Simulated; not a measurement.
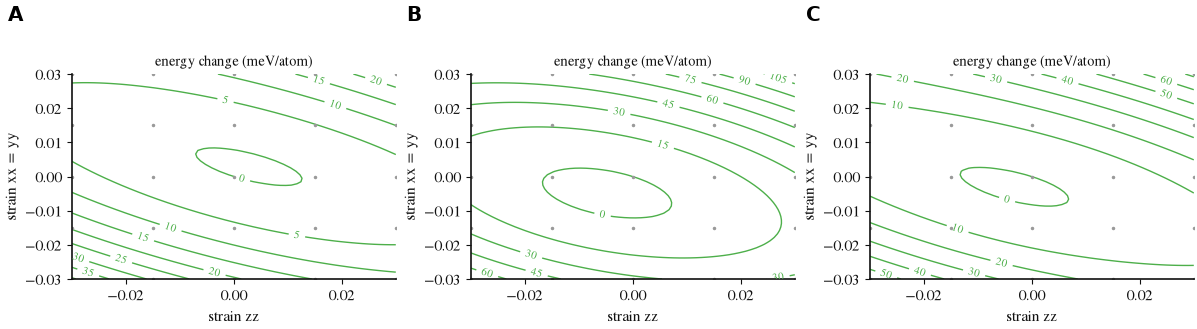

Each panel shows the map of the energy change over strain zz and strain xx = yy for one of these solids: Sc, Fm-3m (No. 225), 23.4 Å³/atom; ScPt, Pm-3m (No. 221), 17.5 Å³/atom; ZrOs, Pm-3m (No. 221), 17.4 Å³/atom.

Computed with an electronic-structure code: biaxial strain in the xy plane and strain along z of a crystal, fractional coordinates fixed, by plane-wave density functional theory with PAW datasets, free energies less that of the undisturbed cell, pressure positive in compression. Level: PBEsol, no spin polarisation.

Match the panels to the solids.

A is Sc (energy change from 0.00 meV/atom to 40.67 meV/atom); B is ZrOs (energy change from 0 meV/atom to 117 meV/atom); C is ScPt (energy change from 0.00 meV/atom to 72.17 meV/atom).

For Sc, limits of the calculation: reference crystal is not relaxed.

For ScPt, limits of the calculation: reference crystal is not relaxed.

For ZrOs, limits of the calculation: reference crystal is not relaxed.

Time and hardware: 74 of the runs behind this (PBEsol single point) took 1.8 to 10 s of wall time each (median 6.5 s), on one thread of Arm Neoverse V1 or Arm Neoverse V2. The hosts were shared, and the program was a development build.
